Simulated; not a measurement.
System: GdCu₂.

```
Cu Gd
1.0
     4.37996    0.00000    0.00000
     0.00000    7.07078    0.00000
     0.00000    0.00000    7.42948
Cu Gd
8 4
Direct
  0.00000 0.54767 0.33437
  0.50000 0.04767 0.83437
  0.00000 0.45233 0.66563
  0.50000 0.95233 0.16563
  0.00000 0.04767 0.66563
  0.50000 0.54767 0.16563
  0.00000 0.95233 0.33437
  0.50000 0.45233 0.83437
  0.50000 0.25000 0.46250
  0.00000 0.75000 0.96250
  0.00000 0.25000 0.03750
  0.50000 0.75000 0.53750
```

Space group Imma; a cell that goes back to a database of computed crystals (as listed there, or changed since), not necessarily the ambient phase; started from the GdCu2 prototype, which need not be the ambient phase; changed on purpose from its base cell (volume × 1.040); computed pressure about −3 GPa in this cell; spin-polarised.

These are results of DFT PBE, scalar-relativistic, plane waves, PAW, not measurements.

Q: What can the converged valence pseudo-density, electron localisation function and spin density tell about the bonding?

A: Cu–Cu (2.55 Å): ρ at the midpoint is about 0.28 e/Å³; the ELF is about 0.25 at the midpoint; no localised pair shows between them.
Gd–Cu (3.05 Å): ρ is about 0.16 e/Å³ halfway; the ELF is about 0.15 at the midpoint (no shared electron pair shows on this line).
Gd–Cu (3.11 Å): ρ is about 0.15 e/Å³ halfway; the ELF is about 0.15 at the midpoint; no localised pair shows between them.
The largest spin moments sit on Gd: +7.0 μB (×4) in one cell of 12 atoms: parallel moments (a ferromagnetic arrangement) in this solution. The cell of the calculation (6 atoms) carries 14.3 μB of net spin moment.

Q: Does the calculation make it a metal, or give it a gap?

A: It is gapless in this calculation (a metal or semimetal).

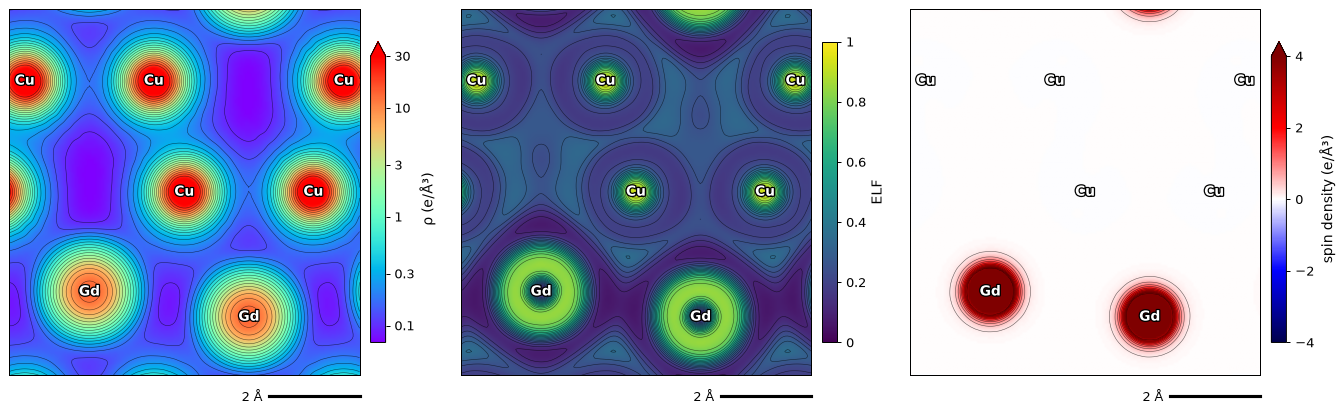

Computed valence pseudo-density, electron localisation function and spin density on the (100) plane of the conventional cell, in this order. 

Cost: the PBE fixed-volume relaxation behind this (6 atoms in its input) took 3.7 min (wall time) on 4 threads of Arm Neoverse V2, with a peak memory of 1.4 GiB. Command: `dft run input.yaml --threads 4 --pin off --max-ram 7168MiB --backend cpu --events-out ev --progress --plain --runs-dir out`. The host was shared with other jobs. The program was a development build.
